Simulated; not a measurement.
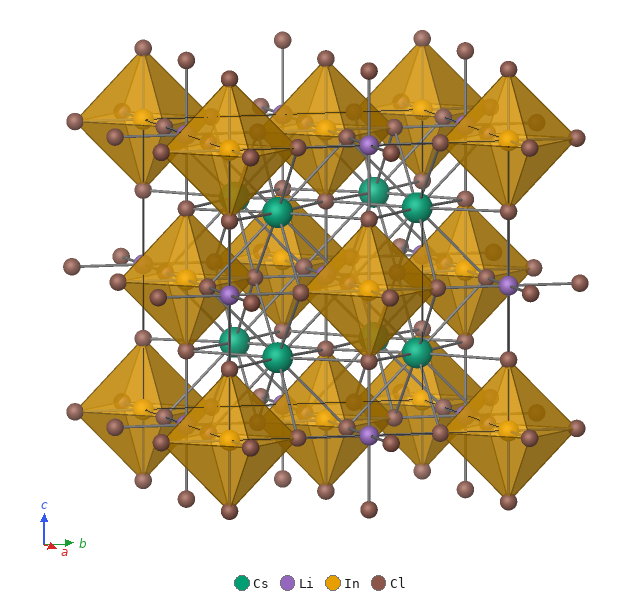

An orthographic polyhedral view of the structure, slightly off an axis. The frame is the conventional unit cell; atoms at its boundary are shown with their periodic copies. Some atoms of the next cells are drawn as well. Cell: a = 10.49 Å, b = 10.49 Å, c = 10.49 Å, α = 90.00°, β = 90.00°, γ = 90.00°.

Its origin is a structure listed in the Materials Project. Earlier steps of the study may have refined or changed the cell and positions. The program was used for an electronic-structure calculation on it.

> Caption:

The formula is Cs$_{2}$LiInCl$_{6}$. It is face-centred cubic, space group Fm-3m (No. 225). Type of structure: double perovskite (elpasolite, K₂NaAlF₆ type). With Z = 4, the cell contains 8 Cs, 4 Li, 4 In, 24 Cl. The polyhedra are InCl6 octahedra; they share no atoms with one another. Each Cs atom is coordinated by twelve Cl in a cuboctahedral arrangement at about 3.7 Å. Li is linked to six Cl in an octahedral arrangement at about 2.7 Å. Each In atom has six Cl in an octahedral arrangement at about 2.6 Å around it. Cl is linked to four Cs, one Li and one In in a distorted octahedral arrangement (about 3.7 Å to Cs, 2.7 Å to Li, 2.6 Å to In).

Computational set-up: DFT PBE, scalar-relativistic, plane waves, PAW, a kinetic-energy cutoff of 420 eV, k-points about 0.26 Å⁻¹ apart, Gaussian smearing of 0.02 eV, no spin polarisation.

> Is it conducting or gapped at this level?

A semiconductor at this level, with a gap of 2.75 eV, direct.

> How are the electrons shared out in a Bader analysis?

Cs +0.87 e; Li +0.92 e; In +1.63 e; Cl -0.71 e.

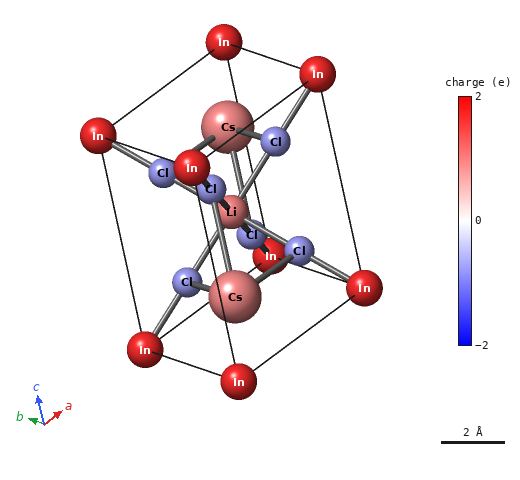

The atoms coloured by those charges. The run's cell of 10 atoms is drawn, so axes and origin can differ from the first picture.

> Do the forces and the stress vanish for this geometry?

Yes. All forces vanish to within 0.01 eV/Å. The pressure is 0.0 GPa, close to zero.

The PBE single point behind this (10 atoms in its input) needed 97 s (wall time) on 2 threads of AMD EPYC (Zen 3), with a peak memory of 1.1 GiB. The command was `dft run input.yaml --threads 2 --pin off --max-ram 5120MiB --backend cpu --events-out ev --progress --plain --runs-dir out`. The host was shared, so the time is rough. The program was a development build.
